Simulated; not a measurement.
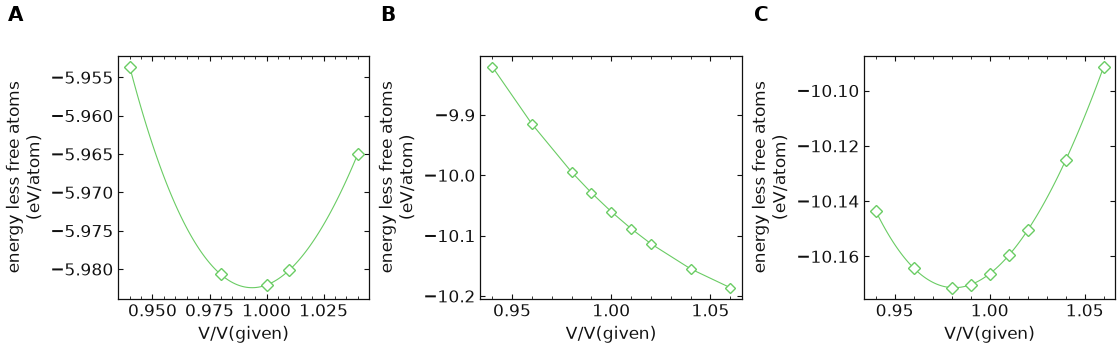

Each panel shows the energy less free atoms against V/V(given) for one of these solids: InRh, Pm-3m (No. 221), 16.3 Å³/atom; Ru, P6_3/mmc (No. 194), 13.6 Å³/atom; TaN, P6_3/mmc (No. 194), 9.9 Å³/atom.

Computed with an electronic-structure code: periodic Kohn-Sham DFT of a crystal at fixed atoms, scaled to the stated factor times the given cell; pressure positive in compression, energy less spherical unpolarised free atoms. Level: PBEsol.

Question: Which panel belongs to which solid?

Answer: A is InRh (energy less free atoms from −5.9821 eV/atom to −5.9536 eV/atom, V0 16.22 Å³/atom, B0 174 GPa); B is TaN (energy less free atoms from −10.1862 eV/atom to −9.8199 eV/atom); C is Ru (energy less free atoms from −10.1713 eV/atom to −10.0913 eV/atom, V0 13.32 Å³/atom, B0 348 GPa).

For Ru, limits of the calculation: the atomic fractions, and in a volume scan the shape, are frozen while scaling, which makes layered, chain and framework solids too stiff.

For TaN, limits of the calculation: no spin-orbit coupling on heavy atoms; the volumes run don't bracket the minimum of the energy, so any equilibrium value is extrapolated; the atomic fractions, and in a volume scan the shape, are frozen while scaling, which makes layered, chain and framework solids too stiff.

Timing: 23 timed runs behind this (inputs of 2 to 4 atoms) took 19 to 85 s of wall time each (median 24 s), on one thread of various Intel Xeon processors. Launch command of the longest: `dft run input.yaml --threads 1 --pin off --max-ram 6144MiB --backend cpu --events-out ev --progress --plain --runs-dir out`. The hosts were shared, and the program was a development build.
